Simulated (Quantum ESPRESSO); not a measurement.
# A series of single points on P

System: P (Cmce, 4 atoms in the cell).
Method: Kohn-Sham DFT of a periodic cell, r2SCAN, SG15 PBE 1.2, no spin polarisation (Quantum ESPRESSO 7.5).

The 7 runs differ only in the geometry, by an even scaling of the cell at fixed fractional positions. The structure derives from a Materials Project entry.

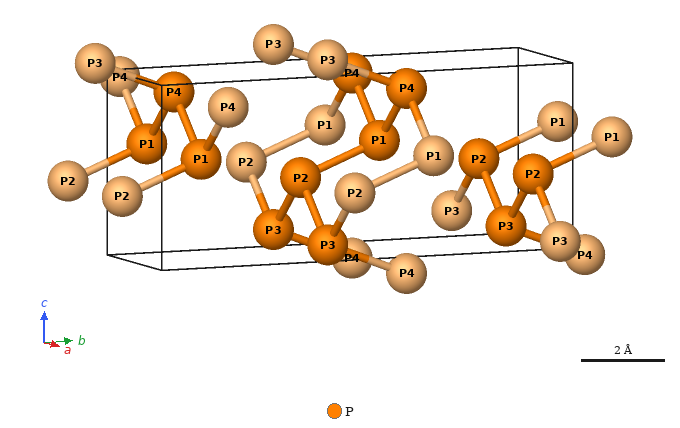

Figure 1. The structure of run 4 (ball-and-stick view of the cell 2 times as large as that of the calculation, set on its symmetry axes, seen slightly off an axis; neighbours outside the cell are drawn fainter; atoms are numbered from 1 in the order of the input). An atom can appear more than once, as a periodic image.

## Input of run 4
```
&CONTROL
  calculation = 'scf'
  prefix = 'pwscf'
  outdir = './tmp'
  pseudo_dir = './pseudo'
  tprnfor = .true.
  tstress = .true.
  disk_io = 'nowf'
/
&SYSTEM
  ibrav = 0
  nat = 4
  ntyp = 1
  ecutwfc = 44
  nbnd = 16
  input_dft = 'r2scan'
  occupations = 'smearing'
  smearing = 'fd'
  degauss = 0.00367493
  nosym = .true.
  nr1 = 48
  nr2 = 48
  nr3 = 40
/
&ELECTRONS
  conv_thr = 1d-08
  electron_maxstep = 120
  mixing_beta = 0.5
/
ATOMIC_SPECIES
P     30.9738 P_ONCV_PBE-1.2.upf
CELL_PARAMETERS angstrom
   1.6477431241   -5.4650377251    0.0000000000
   1.6477431241    5.4650377251    0.0000000000
   0.0000000000    0.0000000000    4.5436355900
ATOMIC_POSITIONS crystal
P      0.9041431300    0.0958568700    0.5888151700
P      0.0958568700    0.9041431300    0.4111848300
P      0.5958568700    0.4041431300    0.0888151700
P      0.4041431300    0.5958568700    0.9111848300
K_POINTS automatic
7 7 5 0 0 0
```

Command:
```bash
OMP_NUM_THREADS=1 mpirun -n 2 pw.x -nk 2 -in pw.in > pw.out
```

Run 3 differs from it as follows:
```diff
-   1.6477431241   -5.4650377251    0.0000000000
-   1.6477431241    5.4650377251    0.0000000000
-   0.0000000000    0.0000000000    4.5436355900
+   1.6366841122   -5.4283585144    0.0000000000
+   1.6366841122    5.4283585144    0.0000000000
+   0.0000000000    0.0000000000    4.5131404726
```

## Results, with one run withheld

```tsv
run	volume per atom (Å³)	free energy per atom, from the lowest run given (meV)	pressure (GPa)	gap on the mesh (eV)
1	19.230	32.93	6.73	0.32
2	19.639	17.57	4.65	0.34
3	20.049	?	?	?
4	20.458	1.59	1.08	0.40
5	20.867	0.00	−0.44	0.43
6	21.276	2.11	−1.81	0.47
7	21.685	7.58	−3.04	0.50
```

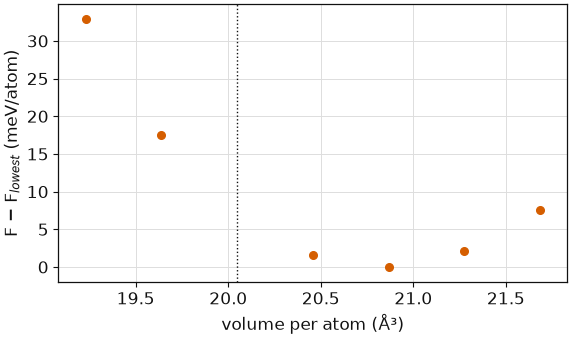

Figure 2. Free energy per atom of the runs given; the dotted line marks run 3.

Estimate the energy of run 3 from the others.

A cubic polynomial in V^(−2/3) (the Birch–Murnaghan form), fitted to the 6 runs given, misses them by at most 0.01 meV per atom. With x = V^(−2/3) − 0.13353 Å⁻², it reads F = 1.2834 + 1805.2 x + 6.2792e+05 x² + 7.2279e+05 x³ (meV per atom). At run 3 it gives 7.28 meV per atom, and the run itself gives 7.31. The slope of the fit gives a pressure −dF/dV of 3.09 GPa there, and the run prints 2.77 GPa. The two needn't agree exactly: the fit is approximate, and the printed stress carries an error of its own. The fit has its minimum at 20.831 Å³ per atom, where V d²F/dV² gives 74.5 GPa. Cell shape and fractional positions are held, so this is the stiffness under even scaling; the relaxed bulk modulus wasn't computed. The gap on the mesh goes, without turning, from 0.32 eV in run 1 to 0.50 eV in run 7; run 3 has 0.37 eV. These are gaps of this functional on this mesh, which can miss the band edges; they aren't the measured gap.

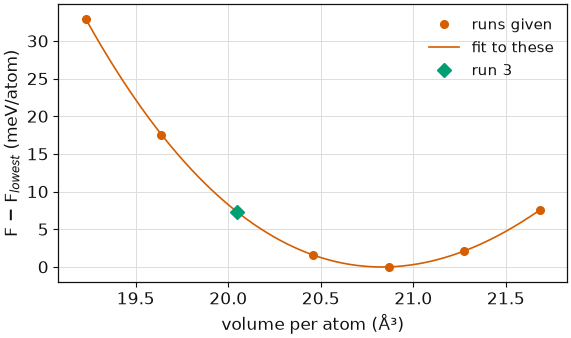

Figure 3. The fit and the withheld run.

## Some lines of the output (run 3)
```
[...]
     number of k points=   123  Fermi-Dirac smearing, width (Ry)=  0.0037
     total energy              =     -52.71830931 Ry
     total energy              =     -52.77085835 Ry
     total energy              =     -52.77507239 Ry
     total energy              =     -52.77578877 Ry
     total energy              =     -52.77580871 Ry
     total energy              =     -52.77581025 Ry
     total energy              =     -52.77581037 Ry
     total energy              =     -52.77581039 Ry
     the Fermi energy is     7.1416 ev
!    total energy              =     -52.77581039 Ry
     The total energy is F=E-TS. E is the sum of the following terms:
     Computing stress (Cartesian axis) and pressure
          total   stress  (Ry/bohr**3)                   (kbar)     P=       27.72
```

Notes: Further notes kept with the run: potentials made for another functional. Points of doubt noted for this run: potentials made for another functional.

Run times: 7 timed runs behind this (r2SCAN single point; inputs of 4 atoms) needed 3.1 to 3.5 min of wall time each (median 3.2 min), on 2 MPI ranks of Arm Neoverse V1. The hosts were shared with other jobs, which can slow a run.
